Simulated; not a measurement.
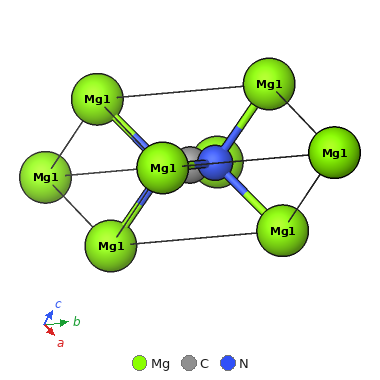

The system is MgCN₂ (R-3m, No. 166; 4 atoms in the cell); the picture shows the reference structure. 
- The energy is mapped over volume and the cell's shape.
- First axis: volume per atom. Second axis: c/a of the conventional cell.
- Nothing is relaxed (fractional coordinates fixed).
- Grid: 7 × 7 points.
- Points are written as (first, second).
- All energies are given in meV/atom relative to the lowest grid point.
- The calculation used an electronic-structure code, DFT PBEsol, scalar-relativistic, plane waves, PAW. Settings: cutoff 520 eV, k-mesh 9×9×9, gaussian smearing 0.05 eV, no spin polarisation.

Its coordinates:

```yaml
crystal:
  lattice:
    - [1.63077, 0.94153, 4.71540]
    - [-1.63077, 0.94153, 4.71540]
    - [0.00000, -1.88305, 4.71540]
  atoms:
    - { symbol: Mg, position: [0.00000, 0.00000, 0.00000] }
    - { symbol: C, position: [0.50000, 0.50000, 0.50000] }
    - { symbol: N, position: [0.41310, 0.41310, 0.41310] }
    - { symbol: N, position: [0.58690, 0.58690, 0.58690] }
```

Range: volume per atom from 9.56 to 12.16 Å³; c/a of the conventional cell from 3.616 to 5.203.

**What will the energy surface look like?**

The lowest grid point is at (10.86 Å³, 4.337). It is the only kind of minimum in the scanned range. The highest grid point, (9.56 Å³, 3.616), lies 1245 meV/atom above the lowest. The gap on the k-mesh is 3.8 eV at the lowest point and runs from 1.3 to 4.4 eV over the map.

```
c/a of the conventional cell ↓, volume per atom →  9.56  9.99  10.43  10.86  11.29  11.73  12.16
                                            5.203   366   401    453    519    595    679    769
                                            4.897   152   163    194    241    301    371    449
                                            4.609    59    38     41     63    101    151    211
                                            4.337   103    43     10      0      9     33     70
                                            4.082   302   194    118     69     42     34     42
                                            3.842   676   511    384    288    218    171    143
                                            3.616  1245  1015    827    677    557    463    392
```

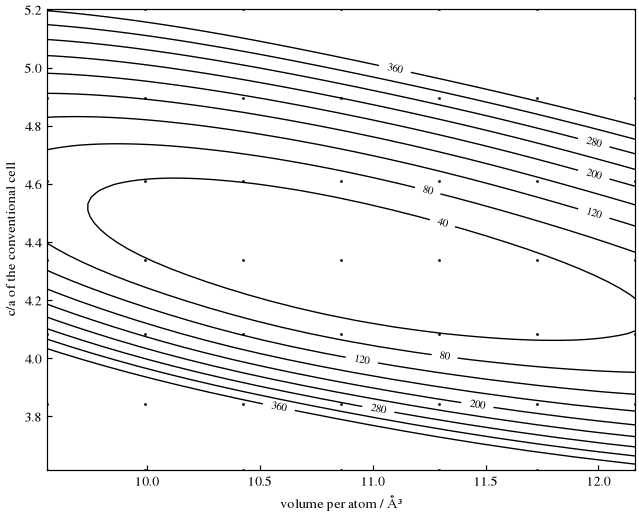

Drawn: contour lines labelled in meV/atom (none above 360), dots at the grid points. Between grid points the surface is interpolated.

Each point was launched as `dft run input.yaml --threads 1 --pin off --max-ram 2048MiB --backend cpu --events-out ev --progress --plain --runs-dir out`. The whole map (49 points run) took 3.2 min on 1 thread of Arm Neoverse V2 (shared host).
